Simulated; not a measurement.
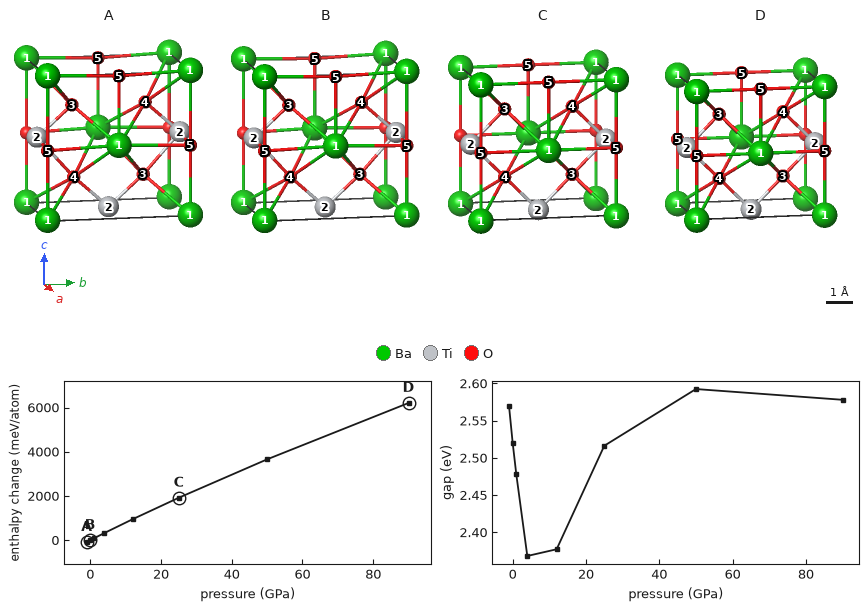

Members of a series of calculations on crystalline BaTiO₃ (set up in Amm2), marked on the first curve. Style: ball-and-stick. Shown: the conventional cell (2 times the calculation's cell), slightly off an axis. Lengths and directions refer to the drawn axes.

All numbers below come from an electronic-structure code, DFT PBE+U, scalar-relativistic, plane waves, PAW. (plane-wave cutoff 420 eV; occupations gaussian; smearing width 0.02 eV; U Ti 4.0 eV; no spin polarisation) The k-mesh is chosen for each cell (6×6×6, 8×8×8).

**How does the crystal respond to pressure?**

The structure is relaxed at several pressures. A (pressure −1.0 GPa): enthalpy change −83.5 meV/atom, volume 13.44 Å³ per atom, gap 2.57 eV. B (pressure 0.0 GPa): enthalpy change 0.0 meV/atom, volume 13.30 Å³ per atom, gap 2.52 eV. C (pressure 25.0 GPa): enthalpy change 1918 meV/atom, volume 11.61 Å³ per atom, gap 2.52 eV. D (pressure 90.0 GPa): enthalpy change 6205 meV/atom, volume 9.77 Å³ per atom, gap 2.58 eV. The rest compares A with D. Cell: a 4.011 → 3.655 Å (−8.9 %), b 5.773 → 5.169 Å (−10.5 %), c 5.807 → 5.169 Å (−11.0 %). Volume −27.3 %. Some distances before and after: Ba–O 3.014 → 2.585 Å, O–Ti 2.221 → 1.828 Å, Ba–O 2.916 → 2.585 Å.

Cost: 8 of the runs behind this (inputs of 5 atoms) needed 19 s to 1.9 min of wall time each (median 75 s), on one thread of Arm Neoverse V2. Of these: PBE+U cell relaxation, 1.9 min. Launch command: `dft run input.yaml --threads 1 --pin off --max-ram 2560MiB --backend cpu --events-out ev --progress --plain --runs-dir out`. The hosts were shared with other jobs. The program was a development build.
